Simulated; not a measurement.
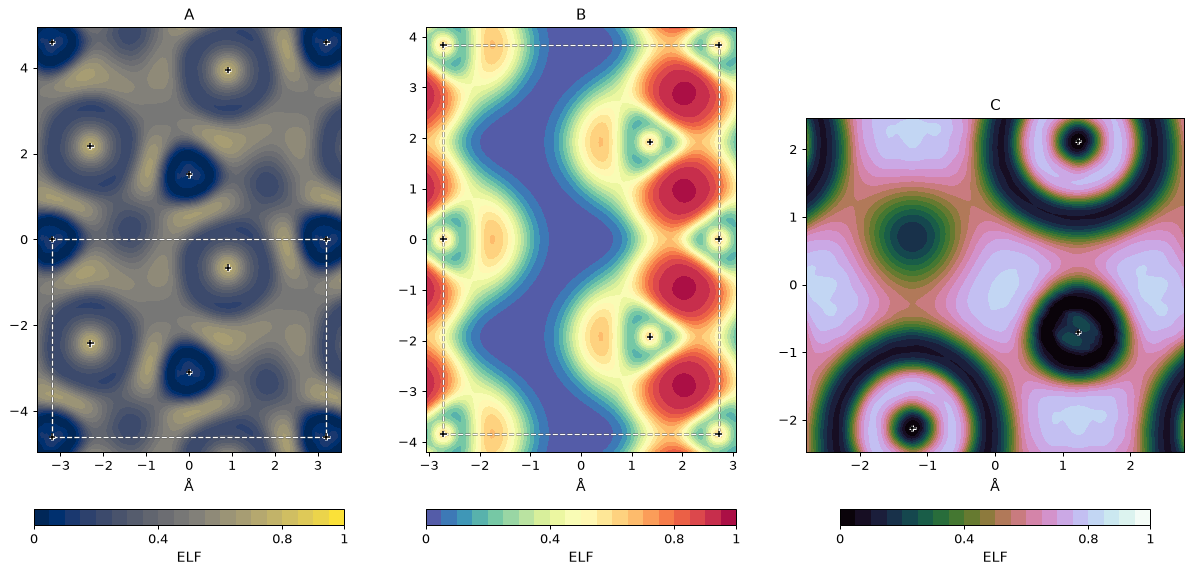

The ELF of 3 systems, each on a plane through atoms (crosses mark nuclei in the plane).

Computed with DFT r2SCAN, scalar-relativistic, plane waves, PAW.

System 1: Si, the (110) plane of the conventional cell. Space group Fd-3m.

```
CELL_PARAMETERS angstrom
5.43094 0.00000 0.00000
0.00000 5.43094 0.00000
0.00000 0.00000 5.43094
ATOMIC_POSITIONS crystal
Si 0.50000 0.00000 0.00000
Si 0.00000 0.50000 0.00000
Si 0.00000 0.00000 0.50000
Si 0.50000 0.50000 0.50000
Si 0.75000 0.25000 0.25000
Si 0.25000 0.75000 0.25000
Si 0.25000 0.25000 0.75000
Si 0.75000 0.75000 0.75000
```

System 2: Al₃Ni, the (010) plane of the conventional cell. Space group Pnma; a structure from a database of computed crystals, not necessarily the ambient phase; changed on purpose from its base cell (volume × 0.91, shape and atoms relaxed); computed pressure about 14 GPa in this cell; computed without spin polarisation.

System 3: Sc₂Al, the (001) plane of the conventional cell. Space group P6₃/mmc; a cell that goes back to a database of computed crystals (as listed there, or changed since), not necessarily the ambient phase.

```cif
data_structure
_symmetry_space_group_name_H-M 'P 1'
_symmetry_Int_Tables_number 1
_cell_length_a 4.8926
_cell_length_b 4.8926
_cell_length_c 6.1614
_cell_angle_alpha 90.000
_cell_angle_beta 90.000
_cell_angle_gamma 120.000
_cell_volume 127.73
loop_
_atom_site_label
_atom_site_type_symbol
_atom_site_fract_x
_atom_site_fract_y
_atom_site_fract_z
_atom_site_occupancy
Sc1 Sc 0.00000 0.00000 0.00000 1
Sc2 Sc 0.00000 0.00000 0.50000 1
Sc3 Sc 0.33333 0.66667 0.75000 1
Sc4 Sc 0.66667 0.33333 0.25000 1
Al1 Al 0.33333 0.66667 0.25000 1
Al2 Al 0.66667 0.33333 0.75000 1
```

### Which map belongs to which system?

Panel A is system 2, Al₃Ni: the plane holds Al and Ni. Al–Ni (2.35 Å): the ELF is about 0.45 at the midpoint. Panel B is system 1, Si: the plane holds Si. Si–Si (2.35 Å): the ELF peaks at about 0.95 between the atoms; a covalent bond. Panel C is system 3, Sc₂Al: the plane holds Sc and Al. Sc–Al (2.82 Å): the ELF peaks at about 0.60 in the valence shell of Al, 1.1 Å from its nucleus, and is about 0.35 at the midpoint.

Wall-clock times: r2SCAN single point (2 runs, 6 to 8 atoms), 38 to 57 s each on one thread; r2SCAN fixed-volume relaxation (16 atoms), 1.7 min on 4 threads. They ran on various AMD EPYC and Intel Xeon processors. Launch command of the longest: `dft run input.yaml --threads 4 --pin off --max-ram 10240MiB --backend cpu --events-out ev --progress --plain --runs-dir out`. This isn't a like-for-like benchmark. The hosts were shared, so the times are rough. The program was a development build.
